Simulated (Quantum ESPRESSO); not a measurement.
# Energy of PbO2 along an even scaling of the cell

System: PbO2 (Fm-3m, 3 atoms in the cell).
Method: Kohn-Sham DFT of a periodic cell, PBE, SSSP 1.3 efficiency PBE, no spin polarisation (Quantum ESPRESSO 7.5).

The 7 runs differ only in the geometry, by an even scaling of the cell at fixed fractional positions. The structure derives from a Materials Project entry.

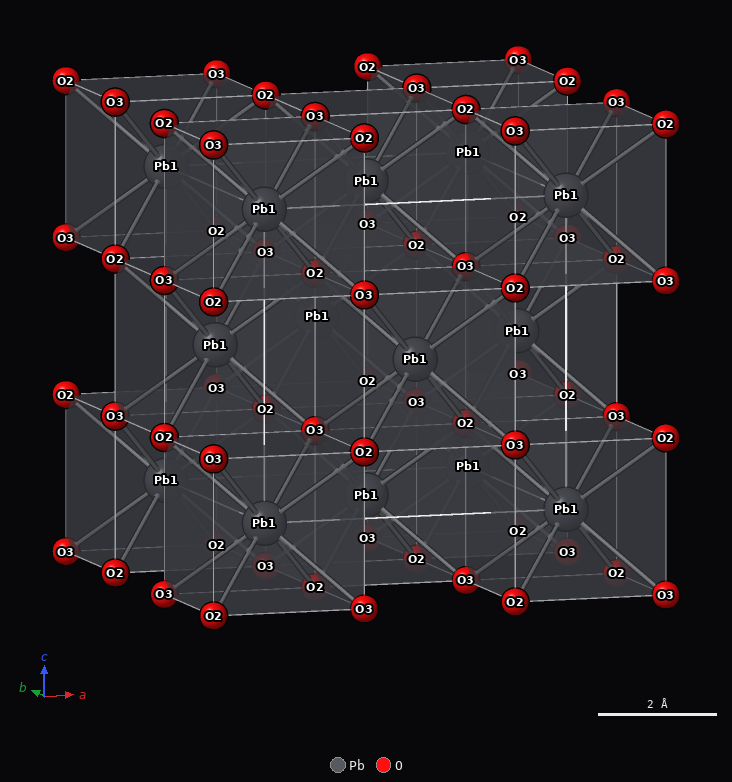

Figure 1. The structure of run 4 (polyhedral view of the cell 4 times as large as that of the calculation, set on its symmetry axes, seen slightly off an axis; polyhedra are completed across the faces of the cell; atoms are numbered from 1 in the order of the input).

**Input of run 4**
```
&CONTROL
  calculation = 'scf'
  prefix = 'pwscf'
  outdir = './tmp'
  pseudo_dir = './pseudo'
  tprnfor = .true.
  tstress = .true.
  disk_io = 'low'
/
&SYSTEM
  ibrav = 0
  nat = 3
  ntyp = 2
  ecutwfc = 55
  ecutrho = 440
  nbnd = 20
  occupations = 'smearing'
  smearing = 'fd'
  degauss = 0.00367493
/
&ELECTRONS
  conv_thr = 6d-10
  electron_maxstep = 120
  mixing_beta = 0.5
/
ATOMIC_SPECIES
Pb   207.2000 Pb.pbe-dn-kjpaw_psl.0.2.2.UPF
O     15.9990 O.pbe-n-kjpaw_psl.0.1.UPF
CELL_PARAMETERS angstrom
   0.0000000000    2.7019920000    2.7019920000
   2.7019920000    0.0000000000    2.7019920000
   2.7019920000    2.7019920000    0.0000000000
ATOMIC_POSITIONS crystal
Pb     0.0000000000    0.0000000000    0.0000000000
O      0.7500000000    0.7500000000    0.7500000000
O      0.2500000000    0.2500000000    0.2500000000
K_POINTS automatic
9 9 9 0 0 0
```

**File pp_density.in of run 4**
```
&INPUTPP
  prefix = 'pwscf'
  outdir = './tmp'
  filplot = 'density.dat'
  plot_num = 0
/
&PLOT
  nfile = 1
  filepp(1) = 'density.dat'
  iflag = 3
  output_format = 6
  fileout = 'density.cube'
/
```

**File pp_potential.in of run 4**
```
&INPUTPP
  prefix = 'pwscf'
  outdir = './tmp'
  filplot = 'potential.dat'
  plot_num = 11
/
&PLOT
  nfile = 1
  filepp(1) = 'potential.dat'
  iflag = 3
  output_format = 6
  fileout = 'potential.cube'
/
```

Command:
```bash
OMP_NUM_THREADS=1 pw.x -in pw.in > pw.out
OMP_NUM_THREADS=1 pp.x -in pp_density.in > pp_density.out
OMP_NUM_THREADS=1 pp.x -in pp_potential.in > pp_potential.out
```

Lattice vectors (Å) and fractional positions of run 4:
```
   0.000000    2.701992    2.701992
   2.701992    0.000000    2.701992
   2.701992    2.701992    0.000000
Pb  0.000000  0.000000  0.000000
O   0.750000  0.750000  0.750000
O   0.250000  0.250000  0.250000
```

Run 6 has the same physical settings and fractional positions; its lattice vectors (Å) are:
```
   0.000000    2.737549    2.737549
   2.737549    0.000000    2.737549
   2.737549    2.737549    0.000000
```

**Results, with one run withheld**

| run | volume per atom (Å³) | free energy per atom, from the lowest run given (meV) | pressure (GPa) |
| --- | --- | --- | --- |
| 1 | 12.362 | 31.04 | 11.20 |
| 2 | 12.625 | 15.19 | 7.47 |
| 3 | 12.888 | 5.15 | 4.14 |
| 4 | 13.151 | 0.28 | 1.18 |
| 5 | 13.414 | 0.00 | −1.45 |
| 6 | 13.677 | ? | ? |
| 7 | 13.940 | 11.22 | −5.82 |

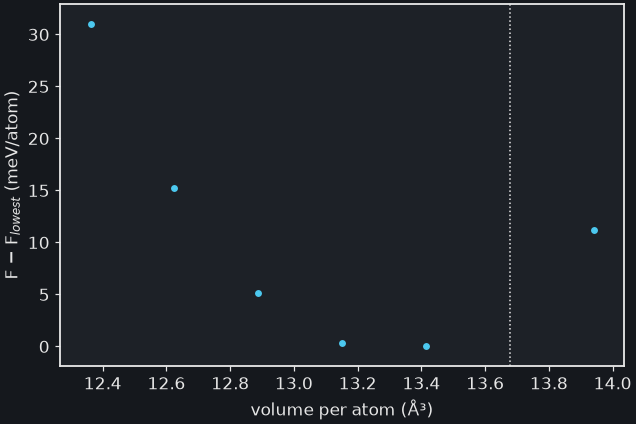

Figure 2. Free energy per atom of the runs given; the dotted line marks run 6.

What should run 6 give?

A cubic polynomial in V^(−2/3) (the Birch–Murnaghan form), fitted to the 6 runs given, misses them by under 0.01 meV per atom. With x = V^(−2/3) − 0.18044 Å⁻², it reads F = 1.6324 + 1792.7 x + 3.961e+05 x² + 1.0525e+06 x³ (meV per atom). At run 6 it gives 3.80 meV per atom, and the run itself gives 3.80. The slope of the fit gives a pressure −dF/dV of −3.46 GPa there, and the run prints −3.77 GPa. The two needn't agree exactly: the fit is approximate, and the printed stress carries an error of its own. The fit has its minimum at 13.298 Å³ per atom, where V d²F/dV² gives 132 GPa: the bulk modulus at this level, since symmetry fixes the shape and the positions.

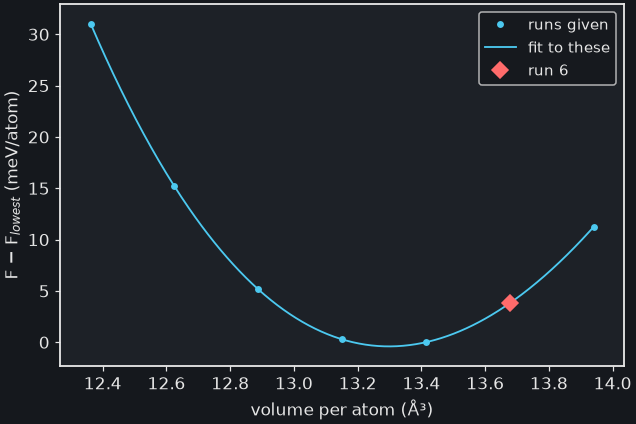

Figure 3. The fit and the withheld run.

**Some lines of the output (run 6)**
```
[...]
     total energy              =    -953.73487375 Ry
     total energy              =    -953.74634360 Ry
     total energy              =    -953.74668535 Ry
     total energy              =    -953.74695623 Ry
     total energy              =    -953.74697286 Ry
     total energy              =    -953.74697376 Ry
     total energy              =    -953.74697480 Ry
     total energy              =    -953.74697506 Ry
     total energy              =    -953.74697507 Ry
     the Fermi energy is     9.2476 ev
!    total energy              =    -953.74697507 Ry
     The total energy is F=E-TS. E is the sum of the following terms:
     Computing stress (Cartesian axis) and pressure
          total   stress  (Ry/bohr**3)                   (kbar)     P=      -37.71
```

Notes: Spin–orbit coupling is left out, which matters for Pb.

Cost: 7 timed runs behind this (PBE single point; inputs of 3 atoms) took 48 to 64 s of wall time each (median 50 s), on one thread of Intel Xeon Platinum 8259CL (Skylake/Cascade Lake). The hosts were shared, so the times are rough.
